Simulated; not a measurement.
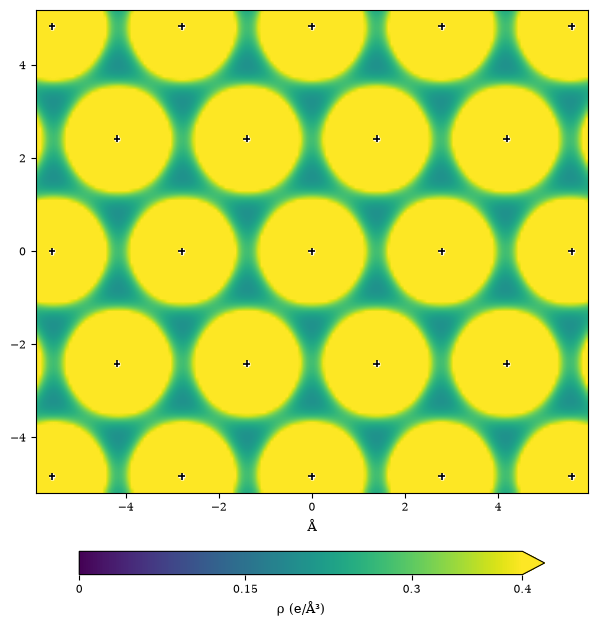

The valence pseudo-density on a plane through atoms (crosses mark nuclei in the plane).

Computed with DFT PBE, scalar-relativistic, plane waves, PAW.

Candidates:
A. MoSe$_{2}$ (slab), a = 3.32 Å, b = 3.32 Å, c = 32.70 Å, α = 90.00°, β = 90.00°, γ = 120.00°. Computed without spin polarisation.
B. Pd, a = 3.95 Å, b = 3.95 Å, c = 3.95 Å, α = 90.00°, β = 90.00°, γ = 90.00°. Space group Fm-3m.

**Which candidate gave the map?**

Candidate B: Pd on the (111) plane of the conventional cell, which holds Pd. Pd–Pd (2.79 Å): ρ at the midpoint is about 0.28 e/Å³.

Timing: of two timed runs behind this (PBE cell relaxation), the shorter took 10 s of wall time and the longer 70 s, on one thread of Arm Neoverse V2. The hosts were shared, so the times are rough. The program was a development build.
